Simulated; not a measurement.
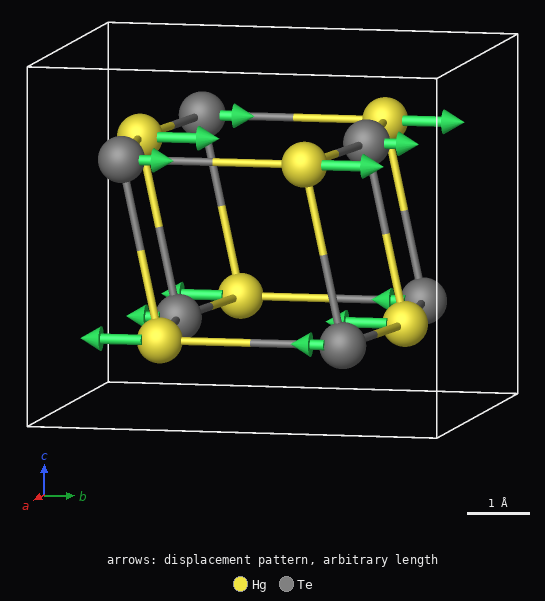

The lowest optical mode of solid HgTe, space group Cmcm (No. 63), at the zone centre. The green arrows give the relative displacements of the atoms. A ball-and-stick model of the conventional cell (2 times the calculation's cell), seen slightly off an axis. Lengths and directions refer to the drawn axes.

Computed with an electronic-structure code, DFT r2SCAN, scalar-relativistic, plane waves, PAW. Set-up: plane-wave cutoff 500 eV; k-point mesh 12 × 12 × 8; occupations gaussian; smearing width 0.15 eV; no spin polarisation.

Is the structure stable against all modes at this point?

Answer. Yes: this softest mode has a real frequency, and so have all others here. That speaks for this wave vector alone: the rest of the zone isn't judged here. This is the A_g mode at 0.83 THz, the lowest optical level, Raman-active by symmetry. All motion is along b; atoms of one kind move against one another, with no net shift of any sublattice; it mainly bends the Hg–Te bonds; the kinetic energy is shared as Hg 84 %, Te 16 %.

Timing: the r2SCAN phonon run behind this took 3.9 min of wall time on 2 threads of AMD EPYC 9R45 (Zen 5), with a peak memory of 2.4 GiB. Command: `dft run input.yaml --threads 2 --pin off --max-ram 5120MiB --backend cpu --events-out ev --progress --plain --runs-dir out`. The host was shared, and the program was a development build.
